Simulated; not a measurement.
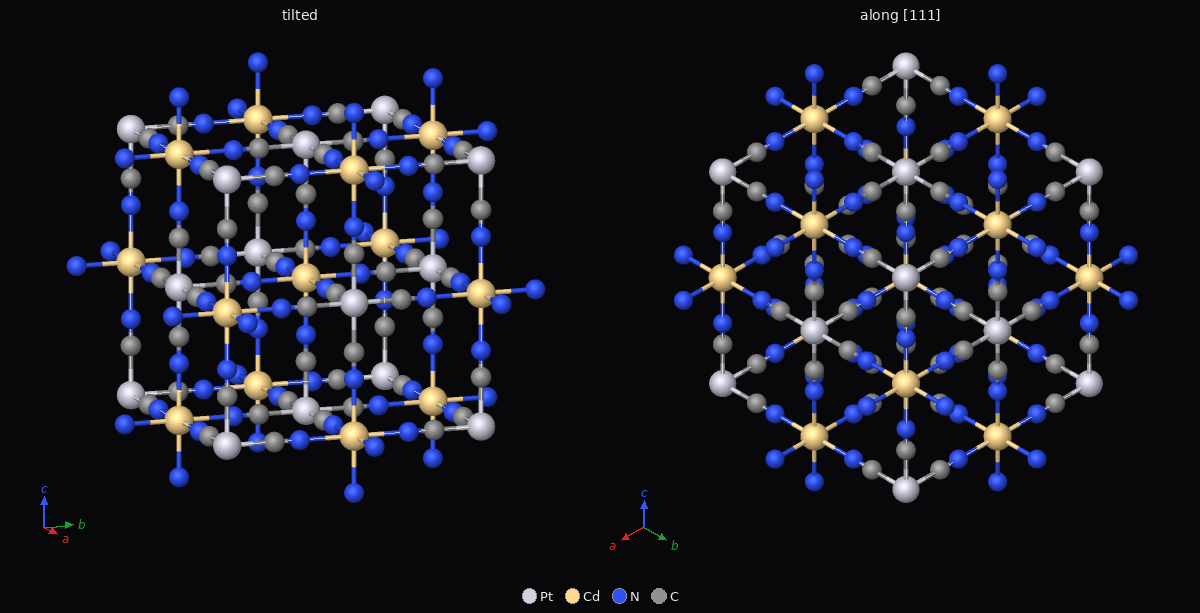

This ball-and-stick model is shown slightly off an axis and along [111]. The wireframe shows the conventional unit cell. Some atoms of the next cells are drawn as well. Cell: a = 10.938 Å, b = 10.938 Å, c = 10.938 Å, α = 90.00°, β = 90.00°, γ = 90.00°.

- Formula: CdPtC$_{6}$N$_{6}$.
- The atoms follow space group Fm-3m (No. 225); the Bravais lattice is face-centred cubic.
- In the cell are 4 Cd, 4 Pt, 24 C, 24 N, which makes 4 formula units.
- Each Pt atom is coordinated by six C in an octahedral arrangement at about 2.0 Å. Cd is linked to six N in an octahedral arrangement at about 2.3 Å. N is linked to one C and one Cd in a nearly linear arrangement (about 1.1 Å to C, 2.3 Å to Cd). Each C has one Pt and one N in a nearly linear arrangement (about 2.0 Å to Pt, 1.1 Å to N).
- The bonds build a three-dimensional framework.

Where the cell comes from: a measured structure from the Crystallography Open Database. No relaxation was applied. An electronic-structure calculation with the program was run on it.

At this level of theory the cell isn't at rest (compressed, at 9 GPa and force components up to 8.5 eV/Å), so its distances can differ from those at equilibrium, the more so the softer the solid.

The run behind this (14 atoms in its input) took 4.3 min (wall time) on one thread (processor not recorded). The program was a development build.
